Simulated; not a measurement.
## A series of single points on Br

System: Br (Cmce, 4 atoms in the cell).
Method: Kohn-Sham DFT of a periodic cell, PBEsol, built-in PAW, no spin polarisation.

The 5 runs differ only in the geometry, by an even scaling of the cell at fixed fractional positions. The structure derives from an entry of the Crystallography Open Database.

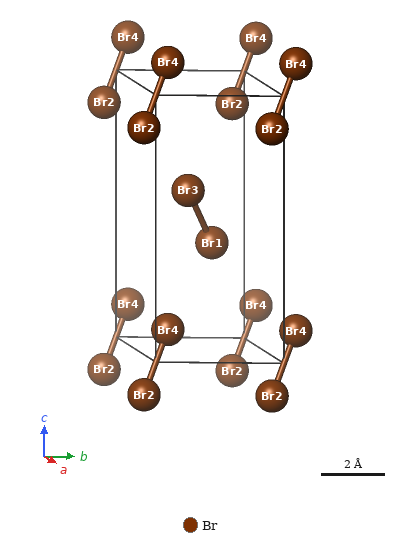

Figure 1. The structure of run 3 (ball-and-stick view of the cell of the calculation, seen slightly off an axis; atoms are numbered from 1 in the order of the input).

**Input of run 3**
```yaml
crystal:
  lattice:
    - [3.36325, -2.32255, 0.0]
    - [3.36325, 2.32255, 0.0]
    - [0.0, 0.0, 8.7023]
  atoms:
    - { symbol: Br, position: [0.3651, 0.6349, 0.3901] }
    - { symbol: Br, position: [0.1349, 0.8651, 0.8901] }
    - { symbol: Br, position: [0.6349, 0.3651, 0.6099] }
    - { symbol: Br, position: [0.8651, 0.1349, 0.1099] }
hamiltonian:
  xc: pbesol
  pseudopotentials: { kind: paw }
kpoints:
  mp_grid: { grid: [7, 7, 3] }
scf:
  occupations: { method: fermi_dirac, width: 0.05 }
output:
  forces: true
  stress: true
  eigenvalues: true
```

Command:
```bash
dft run input.yaml --threads 2 --pin off --max-ram 5632MiB --backend cpu --events-out ev --progress --plain --runs-dir out
```

Run 4 differs from it as follows:
```diff
-    - [3.36325, -2.32255, 0.0]
-    - [3.36325, 2.32255, 0.0]
-    - [0.0, 0.0, 8.7023]
+    - [3.3855238279, -2.3379315741, 0.0]
+    - [3.3855238279, 2.3379315741, 0.0]
+    - [0.0, 0.0, 8.7599328054]
```

**Results, with one run withheld**

```tsv
run	volume per atom (Å³)	free energy per atom, from the lowest run given (meV)	pressure (GPa)	gap on the mesh (eV)
1	31.949	13.16	2.08	2.03
2	32.629	5.94	1.34	1.97
3	33.988	0.00	0.11	1.84
4	34.668	?	?	?
5	35.348	3.42	−0.87	1.72
```

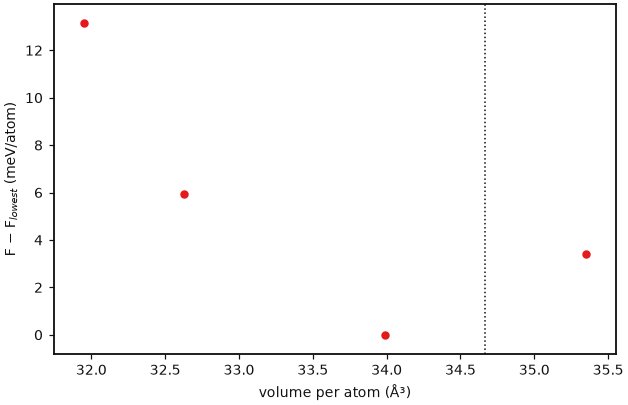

Figure 2. Free energy per atom of the runs given; the dotted line marks run 4.

What should run 4 give?

A quadratic polynomial in V^(−2/3) (the Birch–Murnaghan form), fitted to the 4 runs given, misses them by at most 0.03 meV per atom. With x = V^(−2/3) − 0.09635 Å⁻², it reads F = 1.1639 + 1889.8 x + 7.2327e+05 x² (meV per atom). At run 4 it gives 0.64 meV per atom, and the run itself gives 0.67. The slope of the fit gives a pressure −dF/dV of −0.41 GPa there, and the run prints −0.41 GPa. The fit has its minimum at 34.128 Å³ per atom, where V d²F/dV² gives 27.3 GPa. Cell shape and fractional positions are held, so this is the stiffness under even scaling; the relaxed bulk modulus wasn't computed and can be far lower in a crystal of layers, chains or molecules like this one. The gap on the mesh goes, without turning, from 2.03 eV in run 1 to 1.72 eV in run 5; run 4 has 1.78 eV. These are gaps of this functional on this mesh, which can miss the band edges; they aren't the measured gap.

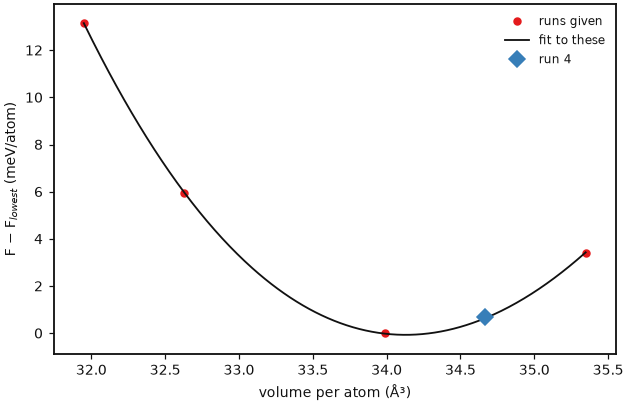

Figure 3. The fit and the withheld run.

**Output, shortened to warnings, some set-up lines, iterations and results (run 4)**
```
Basis set: ecut = 420 eV, 2685 PW (Γ), exchange–correlation on 60×60×120 points (8 copies of the dense FFT grid, shifted against one another)
Symmetry: 8 space group operations
k-points: 32 of 147
Initial density: superposition of atomic densities (neutral atoms: chi_scale 0, normalization atom), corrected by the library's trained network
[...]
SCF iter   1: F=—  HF=-10945.644118 eV  |F-HF|=—  |Δ(HF+E_count)|=         —  Δρ=1.76e-3  dr2=3.62e-3  ethr=1.77e-3  ⟨swp⟩=6.6  Hψ=3402  notcnv=0
SCF iter   2: F=—  HF=-10945.646178 eV  |F-HF|=—  |Δ(HF+E_count)|=   2.06e-3  Δρ=1.03e-3  dr2=1.25e-3  ethr=1.29e-5  ⟨swp⟩=2.5  Hψ=1323  notcnv=0
SCF iter   3: F=—  HF=-10945.646650 eV  |F-HF|=—  |Δ(HF+E_count)|=   4.72e-4  Δρ=2.05e-4  dr2=6.20e-5  ethr=4.47e-6  ⟨swp⟩=3.0  Hψ=1090  notcnv=0
SCF iter   4: F=—  HF=-10945.646652 eV  |F-HF|=—  |Δ(HF+E_count)|=   1.70e-6  Δρ=7.53e-5  dr2=8.58e-6  ethr=2.22e-7  ⟨swp⟩=2.9  Hψ=1148  notcnv=0
SCF iter   5: F=—  HF=-10945.646660 eV  |F-HF|=—  |Δ(HF+E_count)|=   7.86e-6  Δρ=1.87e-5  dr2=5.77e-7  ethr=3.07e-8  ⟨swp⟩=2.6  Hψ=993  notcnv=0
SCF iter   6: F=-10945.646660 eV  HF=-10945.646660 eV  |F-HF|=4.94e-9  |Δ(HF+E_count)|=   5.97e-7  Δρ=3.85e-6  dr2=1.87e-8  ethr=3.57e-10  ⟨swp⟩=7.8  Hψ=3232  notcnv=0
SCF 1 converged in 6 iterations: F = -10945.646660 eV  dr2 = 1.87e-8
SCF converged after 6 iterations
Free energy (F): -10945.646660 eV
Harris-Foulkes:  -10945.646660 eV  (|F-HF|=4.94e-9)
Internal energy: -10945.646660 eV  (E = F + TS)
E sigma→0 (E₀):  -10945.646660 eV
Entropy (-TS):   -0.000000 eV (-0.000 meV/atom)
Fermi energy:    2.181500 eV
--- Per-component energies (eV) ---
  E_band       = -119.042026
  E_kinetic    = 526.653570
  E_local      = -958.747381  (includes V_loc(G=0)·N_el)
  E_nonlocal   = 282.071222
  E_hartree    = 243.262852
  E_xc         = -1039.854480
  E_vxc        = -407.558157  (∫ρ·V_xc dr)
  E_paw        = -8812.707275  (= ΣΔE_a)
  E_vpaw       = -47.986333  (= ΣTr[D̂ρ^β])
  E_aug_tail   = -0.000000  (compensation charges beyond the density's cutoff)
  E_ewald      = -1186.694250
  E_core_change = 0.369081  (= ΣΔE_core)
  E_smearing   = -0.000000  (= −TS)
  E_closure    = -0.000000  (closes the sum)
  Σ components = -10945.646660   (vs F -10945.646660, Δ=0.00e0)
--- Forces (eV/Å), atoms counted from 1 ---
  atom   1  Br     0.00000000     0.18609141    -0.46638211
  atom   2  Br     0.00000000    -0.18609141    -0.46638211
  atom   3  Br     0.00000000    -0.18609141     0.46638211
  atom   4  Br     0.00000000     0.18609141     0.46638211
  max |Σ_I F_I| component: 5.55e-17 eV/Å
--- Stress (GPa, compression-positive) ---
       -0.020157       0.000000      -0.000000
        0.000000      -0.985287      -0.000000
       -0.000000      -0.000000      -0.233839
  P = ⅓ Tr σ = -0.4131 GPa (-4.131 kbar)
```

Run times: 5 timed runs behind this (PBEsol single point; inputs of 4 atoms) needed 1.7 to 1.9 s of wall time each (median 1.8 s), on 2 threads of AMD EPYC 7R43 (Zen 3). The hosts were shared, and the program was a development build.
